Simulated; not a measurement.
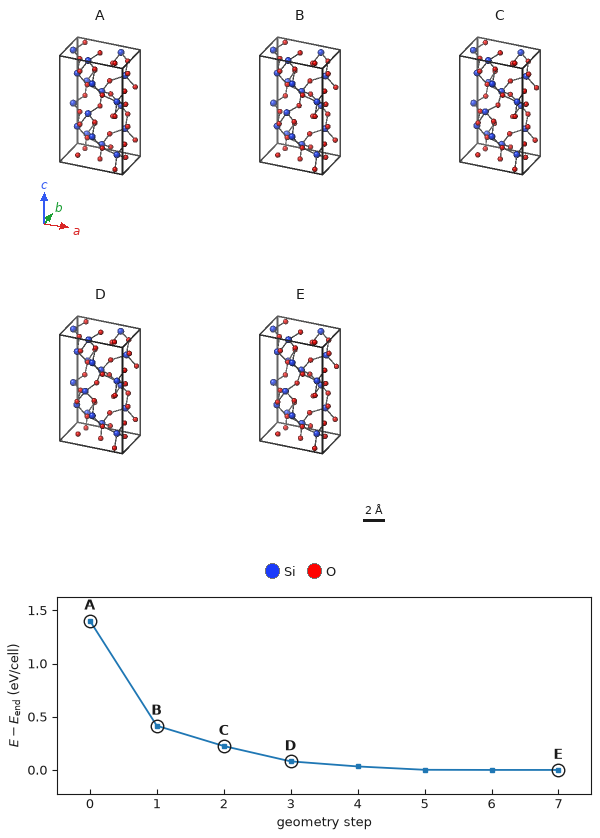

Frames of a relaxation of a defect cell of composition Si18O35, marked on the history of the run. The picture is a ball-and-stick view of the cell of the calculation (origin shifted), seen slightly off an axis.

Level of theory: DFT, PBE, plane-wave PAW, default files, scalar-relativistic, frozen cores. (plane-wave cutoff 420 eV; k-point mesh 3 × 3 × 2; occupations fermi dirac; smearing width 0.01 eV; no spin polarisation; potentials kind: paw, frozen_core: stored; atoms relaxed in a fixed cell; force threshold 0.02 eV/Å; at most 50 steps)

Question: What happens along the run?

Answer: The largest move is that of an O atom, 0.38 Å roughly along [−2 −2 1]. By element the largest moves are O 0.38 Å, Si 0.36 Å. The cell stays as it was. Some distances before and after: Si–Si 2.992 → 2.402 Å, O–Si 1.603 → 1.645 Å, O–Si 1.603 → 1.622 Å. New near contacts form: Si–Si (2.99 → 2.40 Å). Among the angles between lasting bonds that change: Si–O–Si 137.0° → 149.5°, O–Si–O 109.8° → 104.1°, O–Si–O 107.6° → 113.2°. The energy falls by 1.403 eV per cell of the calculation in 7 geometry steps. The largest force component goes from 2.9 to 0.0024 eV/Å. The run took 3.4 min on 4 threads of Intel(R) Xeon(R) Platinum 8375C CPU @ 2.90GHz (Ice Lake) (shared host), peak memory 3.2 GiB. From step 0 to 1: a Si atom moves most (0.20 Å), energy −0.988 eV per cell of the calculation. From step 1 to 2: a Si atom moves most (0.20 Å), energy −0.191 eV per cell of the calculation. From step 2 to 3: an O atom moves most (0.20 Å), energy −0.144 eV per cell of the calculation. From step 3 to 7: an O atom moves most (0.08 Å), energy −80.6 meV per cell of the calculation.

```
step  E − E(0), meV/atom  largest force component, eV/Å
   0                0.00                         2.8795
   1              -18.64                         1.3864
   2              -22.23                         1.6462
   3              -24.96                         0.7772
   4              -25.85                         0.7948
   5              -26.45                         0.0854
   6              -26.47                         0.0277
   7              -26.48                         0.0024
```

Limits of the set-up: the periodic images lie only 8.3 Å apart, so the values are limited by the cell's size.
